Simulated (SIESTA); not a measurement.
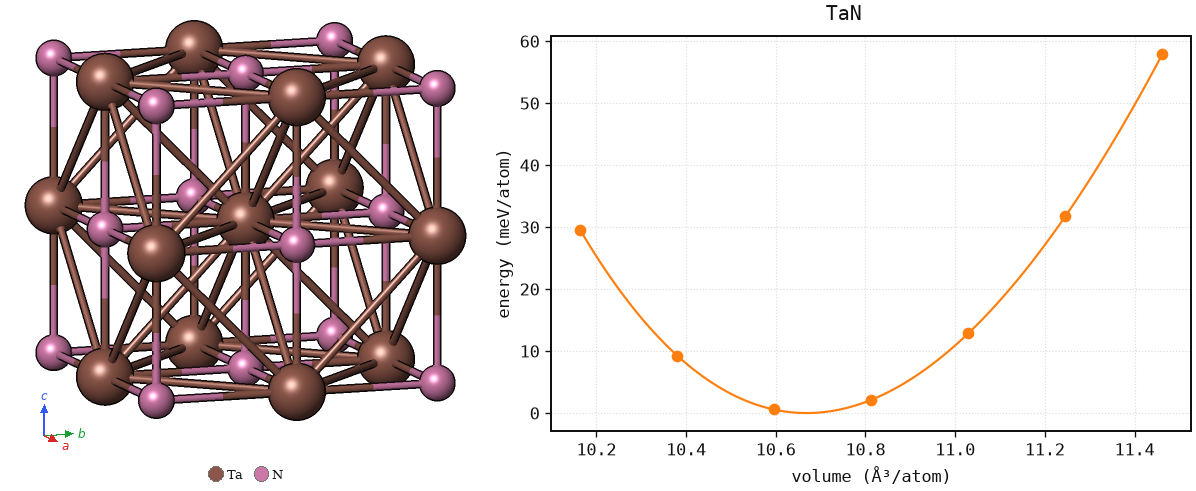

Plotted: energy against volume for TaN, space group Fm-3m (No. 225). The conventional cell is drawn beside the plot.

Structure:
```
Ta N
1.0
     0.00000    2.21132    2.21132
     2.21132    0.00000    2.21132
     2.21132    2.21132    0.00000
Ta N
1 1
Direct
  0.50000 0.50000 0.50000
  0.00000 0.00000 0.00000
```

Calculation (SIESTA 5.4.2): DFT in numerical atomic orbitals with pseudopotentials, no spin polarisation; energies at scaled volumes of the given cell, shape and fractions fixed, counted from the fit's minimum, third-order Birch-Murnaghan fit. Level: PBEsol.

k mesh 10×10×10; occupations Fermi–Dirac; smearing width 0.05 eV; potentials PseudoDojo 0.4 standard, converted to PSML, two zetas on semicore shells; program settings basis DZP, mesh cutoff 800 Ry.

This calculation gives: equilibrium volume 10.67 Å³/atom and bulk modulus 361 GPa.

Now the level changes from PBEsol to LDA. What happens?

The equilibrium volume falls from 10.67 to 10.43 Å³/atom (−2.2 %) and the bulk modulus rises from 361 to 384 GPa (+6.4 %).

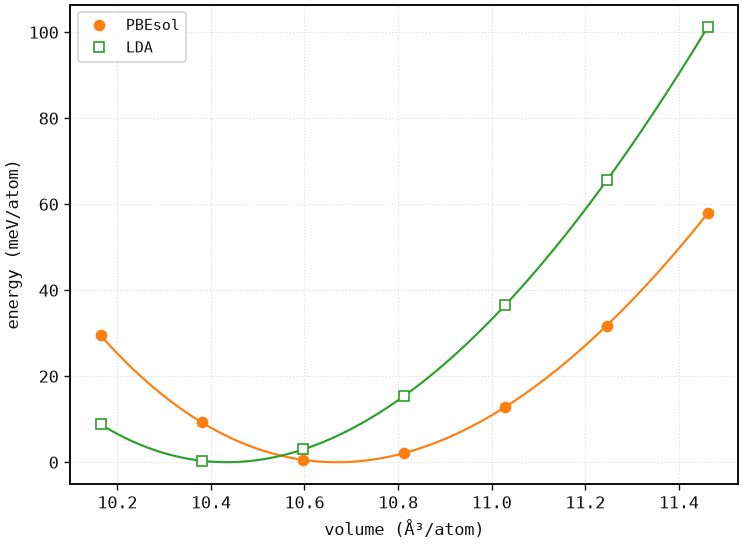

The two results together.

For both, limits of the calculation: mulliken charges mean little with such far-reaching orbitals; short basis over semicore shells.

V0 and the bulk modulus come from third-order Birch–Murnaghan fits.

Wall time of the runs with 2 atoms in the input: PBEsol single point (7 runs), 53 to 60 s each; LDA single point (7 runs), 63 to 73 s each; PBEsol equation of state, 6.5 min; LDA equation of state, 7.9 min. They ran on one thread of Arm Neoverse V1 or Arm Neoverse V2. This isn't a like-for-like benchmark. The hosts were shared, so the times are rough.
